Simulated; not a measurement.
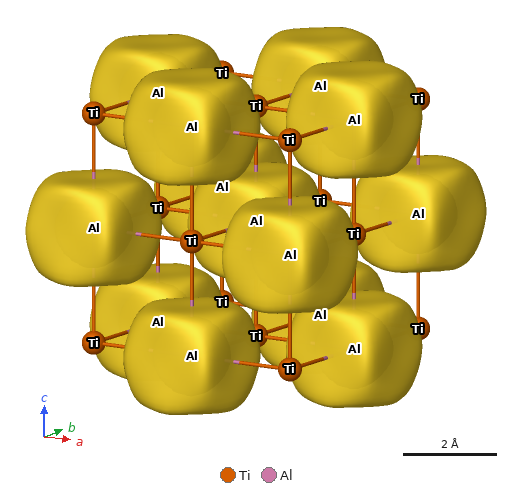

Figure 1: TiAl. Isosurface of the electron localisation function at 0.55 (yellow), seen at an oblique angle. Core shells and regions of very low density are left out. Sticks mark near contacts.

Space group Fm-3m; a cell that goes back to a database of computed crystals (as listed there, or changed since), not necessarily the ambient phase; computed pressure about 12 GPa in this cell; computed without spin polarisation.

These are results of an electronic-structure code, DFT PBEsol, scalar-relativistic, plane waves, PAW, not measurements.

### Describe the localisation domains.

The ELF exceeds this value in four regions wrapped around Al (the valence shell of each), counted in one cell of 8 atoms. Any copies at cell faces, edges or corners count once.

Values along some short contacts:
Ti–Al (2.52 Å): the ELF is about 0.40 at the midpoint.

A run of the PBEsol single point behind this (2 atoms in its input) needed 1.4 s of wall time on one thread of AMD EPYC 9R45 (Zen 5), with a peak memory of 0.38 GiB. The host was shared with other jobs. The program was a development build.
